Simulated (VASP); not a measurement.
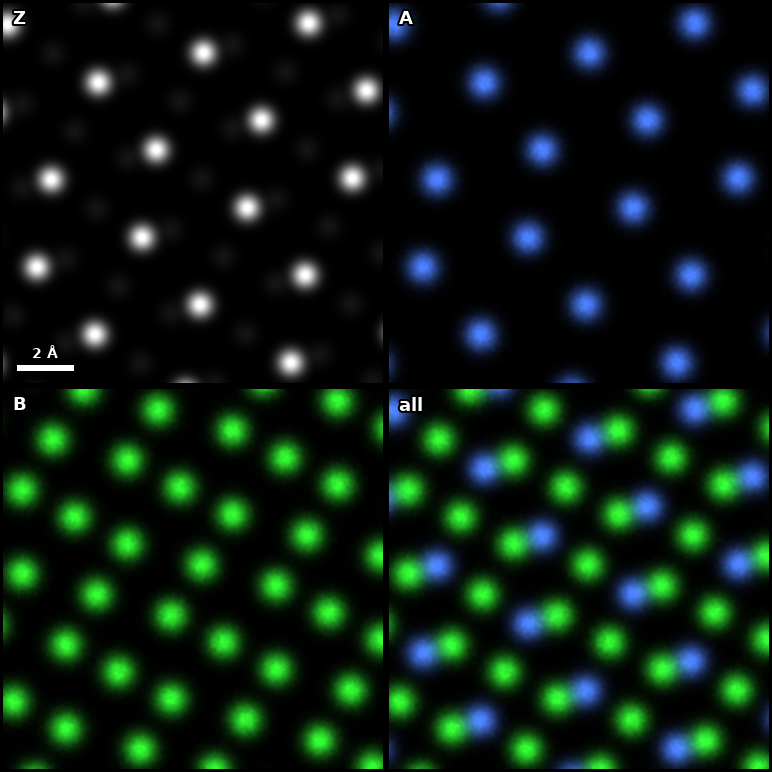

LaAl (Cmcm, No. 63) along [100]. Panel Z: The image is simulated as a sum over atoms of Z^1.7, blurred by a 0.65 Å probe (no channelling). The display is stretched by a gamma of 0.8; percentages refer to the linear signal. The other panels are simulated element maps (the number of atoms of one element along the beam, blurred by 0.9 Å, with counting noise; each on its own scale, no channelling); the last overlays them. Model: a cell listed in the Materials Project, as set up for an electronic-structure calculation.

```cif
data_structure
_symmetry_space_group_name_H-M 'Cmcm'
_symmetry_Int_Tables_number 63
_cell_length_a 9.4714
_cell_length_b 7.7946
_cell_length_c 5.7423
_cell_angle_alpha 90.000
_cell_angle_beta 90.000
_cell_angle_gamma 90.000
_cell_volume 423.93
loop_
_atom_site_label
_atom_site_type_symbol
_atom_site_symmetry_multiplicity
_atom_site_Wyckoff_symbol
_atom_site_fract_x
_atom_site_fract_y
_atom_site_fract_z
_atom_site_occupancy
La1 La 8 g 0.32261 0.16429 0.25000 1
Al1 Al 4 a 0.00000 0.00000 0.00000 1
Al2 Al 4 c 0.50000 0.80168 0.25000 1
```

> Which element does each lettered map show?

A: La, B: Al. The projected cell (3.90 × 5.74 Å, 90°) holds 6 columns: 4 of Al and 2 of La. No column is shared by two of the mapped elements.

Cost: the PBE single point behind this (8 atoms in its input) took 4.6 min of wall time on one MPI rank of AMD EPYC 7R13 (Zen 3). The command was `mpirun -np 1 vasp_std > vasp.out`. The host was shared with other jobs.
